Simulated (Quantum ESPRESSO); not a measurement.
# PbS (P-6m2) in Quantum ESPRESSO: convergence with density cutoff

Aim: find how far density cutoff must go before the results for PbS settle, at PBEsol. This setting moves, with any that are tied to it; all else stays.

All numbers are computed with Quantum ESPRESSO 7.5; they aren't measurements. Logs are shortened: lines on timing, memory, paths and dates and some standing lists are left out, and cuts for length are marked.

## Step 1: The structure

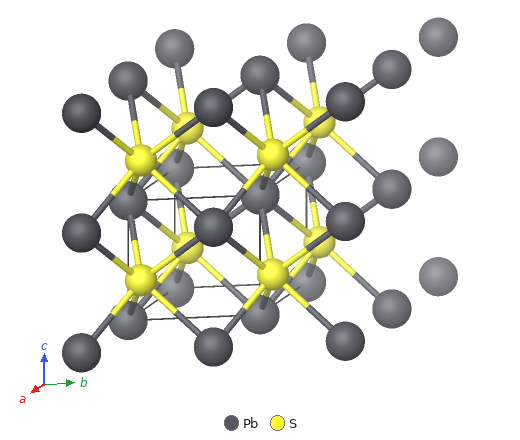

The structure, seen slightly off an axis (lead dark grey, sulfur yellow).

Measurements of this composition are mostly on another form, of space group No. 225.

## Step 2: With density cutoff 180 Ry

pw.in

```
&CONTROL
  calculation = 'scf'
  prefix = 'pwscf'
  outdir = './tmp'
  pseudo_dir = './pseudo'
  tprnfor = .true.
  tstress = .true.
  disk_io = 'nowf'
/
&SYSTEM
  ibrav = 0
  nat = 2
  ntyp = 2
  ecutwfc = 45
  ecutrho = 180
  nbnd = 16
  occupations = 'smearing'
  smearing = 'mp'
  degauss = 0.00734986
/
&ELECTRONS
  conv_thr = 4d-10
  electron_maxstep = 120
  mixing_beta = 0.5
/
ATOMIC_SPECIES
Pb   207.2000 pb_pbesol_v1.uspp.F.UPF
S     32.0600 s_pbesol_v1.4.uspp.F.UPF
CELL_PARAMETERS angstrom
   4.0896976867    0.0000000000    0.0000000000
  -2.0448488433    3.5417820905    0.0000000000
   0.0000000000    0.0000000000    3.7881670000
ATOMIC_POSITIONS crystal
Pb     0.0000000000    0.0000000000    0.0000000000
S      0.6666666667    0.3333333333    0.5000000000
K_POINTS automatic
8 8 7 0 0 0
```

Potentials or basis: GBRV 1.5 PBEsol.

Launch:

```sh
OMP_NUM_THREADS=1 pw.x -in pw.in > pw.out
```

pw.out:

```text
This program is part of the open-source Quantum ESPRESSO suite
     for quantum simulation of materials; please cite
         "P. Giannozzi et al., J. Phys.:Condens. Matter 21 395502 (2009);
         "P. Giannozzi et al., J. Phys.:Condens. Matter 29 465901 (2017);
         "P. Giannozzi et al., J. Chem. Phys. 152 154105 (2020);
     in publications or presentations arising from this work. More details at

     Message from routine setup:
     using ibrav=0 with symmetry is DISCOURAGED, use correct ibrav instead

     G-vector sticks info
     --------------------
     sticks:   dense  smooth     PW     G-vecs:    dense   smooth      PW
     Sum         745     745    223                15199    15199    2471

     Using Slab Decomposition

     bravais-lattice index     =            0
     lattice parameter (alat)  =       7.7284  a.u.
     unit-cell volume          =     370.2873 (a.u.)^3
     number of atoms/cell      =            2
     number of atomic types    =            2
     number of electrons       =        20.00
     number of Kohn-Sham states=           16
     kinetic-energy cutoff     =      45.0000  Ry
     charge density cutoff     =     180.0000  Ry
     scf convergence threshold =      4.0E-10
     mixing beta               =       0.5000
     number of iterations used =            8  plain     mixing
     Exchange-correlation= SLA  PW   PSX  PSC
                           (   1   4  10   8   0   0   0)

     celldm(1)=   7.728409  celldm(2)=   0.000000  celldm(3)=   0.000000
     celldm(4)=   0.000000  celldm(5)=   0.000000  celldm(6)=   0.000000

     crystal axes: (cart. coord. in units of alat)
               a(1) = (   1.000000   0.000000   0.000000 )
               a(2) = (  -0.500000   0.866025   0.000000 )
               a(3) = (   0.000000   0.000000   0.926271 )

     reciprocal axes: (cart. coord. in units 2 pi/alat)
[... 46 lines left out ...]
        k(    1) = (   0.0000000   0.0000000   0.0000000), wk =   0.0044643
        k(    2) = (   0.0000000   0.0000000   0.1542283), wk =   0.0089286
        k(    3) = (   0.0000000   0.0000000   0.3084566), wk =   0.0089286
        k(    4) = (   0.0000000   0.0000000   0.4626849), wk =   0.0089286
        k(    5) = (   0.0000000   0.1443376   0.0000000), wk =   0.0267857
        k(    6) = (   0.0000000   0.1443376   0.1542283), wk =   0.0535714
[... 32 lines left out ...]
        k(   39) = (   0.2500000   0.5773503   0.3084566), wk =   0.0535714
        k(   40) = (   0.2500000   0.5773503   0.4626849), wk =   0.0535714

     Dense  grid:    15199 G-vectors     FFT dimensions: (  36,  36,  32)

     Check: negative core charge=   -0.000005

     Initial potential from superposition of free atoms

     starting charge      19.9979, renormalised to      20.0000

     negative rho (up, down):  1.544E-02 0.000E+00
     Starting wfcs are   13 randomized atomic wfcs +    3 random wfcs

     Self-consistent Calculation

     iteration #  1     ecut=    45.00 Ry     beta= 0.50
     Davidson diagonalization with overlap
     ethr =  1.00E-02,  avg # of iterations =  5.0

     Threshold (ethr) on eigenvalues was too large:
     Diagonalizing with lowered threshold

     Davidson diagonalization with overlap
     ethr =  7.22E-04,  avg # of iterations =  1.2

     negative rho (up, down):  1.465E-02 0.000E+00
[... 79 lines left out ...]
     iteration #  8     ecut=    45.00 Ry     beta= 0.50
     Davidson diagonalization with overlap
     ethr =  8.21E-11,  avg # of iterations =  5.2

     negative rho (up, down):  1.489E-02 0.000E+00

     End of self-consistent calculation

          k = 0.0000 0.0000 0.0000 (  1917 PWs)   bands (ev):

    -9.1086  -9.0870  -9.0870  -8.9865  -8.9865  -5.4290   1.2487   5.5640
     6.0535   6.0535  11.1263  11.1263  12.8692  14.1763  14.5999  15.7855
[... 193 lines left out ...]
    -9.1126  -9.0660  -9.0575  -9.0375  -8.9511  -3.6290   0.4219   3.6457
     4.0317   5.3425   7.7658  11.6510  13.1442  15.2945  15.7683  18.1507

     the Fermi energy is     7.6956 ev

!    total energy              =    -187.95969584 Ry
     estimated scf accuracy    <          3.5E-10 Ry
     smearing contrib. (-TS)   =      -0.00000574 Ry
     internal energy E=F+TS    =    -187.95969011 Ry

     The total energy is F=E-TS. E is the sum of the following terms:
     one-electron contribution =     -40.78277274 Ry
     hartree contribution      =      32.93201446 Ry
     xc contribution           =     -71.33516085 Ry
     ewald contribution        =    -108.77377098 Ry

     convergence has been achieved in   8 iterations

     negative rho (up, down):  1.489E-02 0.000E+00

     Forces acting on atoms (cartesian axes, Ry/au):

     atom    1 type  1   force =     0.00000000    0.00000000    0.00000000
     atom    2 type  2   force =    -0.00000000   -0.00000000    0.00000000

     Total force =     0.000000     Total SCF correction =     0.000000

     Computing stress (Cartesian axis) and pressure

     negative rho (up, down):  1.489E-02 0.000E+00
          total   stress  (Ry/bohr**3)                   (kbar)     P=      -28.55
  -0.00018380   0.00000000   0.00000000          -27.04        0.00        0.00
   0.00000000  -0.00018380   0.00000000            0.00      -27.04        0.00
   0.00000000   0.00000000  -0.00021464            0.00        0.00      -31.58

=------------------------------------------------------------------------------=
   JOB DONE.
=------------------------------------------------------------------------------=
```

Run time: 19 s. Hardware: 1 thread of Arm Neoverse V2, shared host; peak memory 0.1 GiB.

What came out:

```
Free energy            : -2557.3219 eV
Pressure               : -2.9 GPa
Band gap on the k mesh : 0.13 eV, indirect (least direct gap 1.59 eV)
```

## Step 3: With density cutoff 225 Ry

pw.in, as its differences from that of step 2:

```diff
@@ -14,3 +14,3 @@
   ecutwfc = 45
-  ecutrho = 180
+  ecutrho = 225
   nbnd = 16
```

Potentials or basis: GBRV 1.5 PBEsol.

Launch:

```sh
OMP_NUM_THREADS=1 pw.x -in pw.in > pw.out
```

Run time: 23 s. Hardware: 1 thread of Arm Neoverse V2, shared host; peak memory 0.12 GiB.

Results:

```yaml
Free_energy: -2557.3218 eV
Pressure: -2.9 GPa
Band_gap_on_the_k_mesh: 0.13 eV, indirect (least direct gap 1.59 eV)
```

## Step 4: With density cutoff 270 Ry

pw.in, as its differences from that of step 3:

```diff
@@ -14,3 +14,3 @@
   ecutwfc = 45
-  ecutrho = 225
+  ecutrho = 270
   nbnd = 16
```

Launch:

```sh
OMP_NUM_THREADS=1 pw.x -in pw.in > pw.out
```

Run time: 22 s. Hardware: 1 thread of Arm Neoverse V2, shared host; peak memory 0.14 GiB.

Results:

```
Free energy            : -2557.3215 eV
Pressure               : -2.9 GPa
Band gap on the k mesh : 0.13 eV, indirect (least direct gap 1.59 eV)
```

## Step 5: With density cutoff 315 Ry

pw.in, as its differences from that of step 4:

```diff
@@ -14,3 +14,3 @@
   ecutwfc = 45
-  ecutrho = 270
+  ecutrho = 315
   nbnd = 16
```

Launch:

```sh
OMP_NUM_THREADS=1 pw.x -in pw.in > pw.out
```

Wall time 23 s (1 thread of Arm Neoverse V2, shared host); peak memory 0.17 GiB.

Results:

```yaml
Free_energy: -2557.3215 eV
Pressure: -2.9 GPa
Band_gap_on_the_k_mesh: 0.13 eV, indirect (least direct gap 1.59 eV)
```

## Step 6: With density cutoff 360 Ry

pw.in, as its differences from that of step 5:

```diff
@@ -14,3 +14,3 @@
   ecutwfc = 45
-  ecutrho = 315
+  ecutrho = 360
   nbnd = 16
```

Potentials or basis: GBRV 1.5 PBEsol.

Launch:

```sh
OMP_NUM_THREADS=1 pw.x -in pw.in > pw.out
```

Wall time 24 s (1 thread of Arm Neoverse V2, shared host); peak memory 0.2 GiB.

The run converged. Its results:

- Free energy: -2557.3215 eV
- Pressure: -2.9 GPa
- Band gap on the k mesh: 0.13 eV, indirect (least direct gap 1.59 eV)

## Step 7: With density cutoff 450 Ry

pw.in, as its differences from that of step 6:

```diff
@@ -14,3 +14,3 @@
   ecutwfc = 45
-  ecutrho = 360
+  ecutrho = 450
   nbnd = 16
```

Launch:

```sh
OMP_NUM_THREADS=1 pw.x -in pw.in > pw.out
```

Wall time 27 s (1 thread of Arm Neoverse V2, shared host); peak memory 0.25 GiB.

Results (log left out):

| Property | Result |
| --- | --- |
| Free energy | -2557.3215 eV |
| Pressure | -2.9 GPa |
| Band gap on the k mesh | 0.13 eV, indirect (least direct gap 1.59 eV) |

## Step 8: With density cutoff 540 Ry

pw.in, as its differences from that of step 7:

```diff
@@ -14,3 +14,3 @@
   ecutwfc = 45
-  ecutrho = 450
+  ecutrho = 540
   nbnd = 16
```

Launch:

```sh
OMP_NUM_THREADS=1 pw.x -in pw.in > pw.out
```

It took 33 s on 1 thread of Arm Neoverse V2, shared host; peak memory 0.32 GiB.

Results (log left out):

- Free energy: -2557.3215 eV
- Pressure: -2.9 GPa
- Band gap on the k mesh: 0.13 eV, indirect (least direct gap 1.59 eV)

## Step 9: With density cutoff 720 Ry

pw.in, as its differences from that of step 8:

```diff
@@ -14,3 +14,3 @@
   ecutwfc = 45
-  ecutrho = 540
+  ecutrho = 720
   nbnd = 16
```

Potentials or basis: GBRV 1.5 PBEsol.

Launch:

```sh
OMP_NUM_THREADS=1 pw.x -in pw.in > pw.out
```

Run time: 37 s. Hardware: 1 thread of Arm Neoverse V2, shared host; peak memory 0.47 GiB.

Results (log left out):

| Quantity | Value |
| --- | --- |
| Free energy | -2557.3215 eV |
| Pressure | -2.9 GPa |
| Band gap on the k mesh | 0.13 eV, indirect (least direct gap 1.59 eV) |

## Step 10: The series at a glance

| density cutoff | energy less the tightest run, at zero smearing (meV/atom) | SCF cycles | CPU time (s) | peak memory (GiB) |
| --- | --- | --- | --- | --- |
| 180 Ry | -0.23 | 8 | 19 | 0.1 |
| 225 Ry | -0.14 | 9 | 23 | 0.12 |
| 270 Ry | -0.02 | 8 | 22 | 0.14 |
| 315 Ry | -0.02 | 8 | 23 | 0.17 |
| 360 Ry | -0.02 | 8 | 24 | 0.2 |
| 450 Ry | 0.01 | 8 | 27 | 0.25 |
| 540 Ry | 0.00 | 9 | 33 | 0.32 |
| 720 Ry | 0.00 | 8 | 37 | 0.47 |

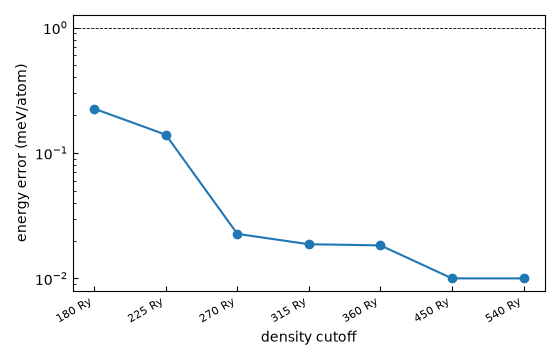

Size of the energy error against the tightest run, which is left out; errors under 0.01 meV/atom are drawn at 0.01, and the dashed line marks 1 meV/atom.

Against the tightest run, the energy stays within 1 meV/atom from 180 Ry on. The tightest run that finished is the yardstick and may itself not be fully converged.

Caveats: this smearing can shift energies of a crystal with a gap; spin-orbit coupling is left out, which as a rule narrows the gap of such compounds by several tenths of an eV; an odd mesh through Γ misses points on the zone boundary, where band edges often lie.
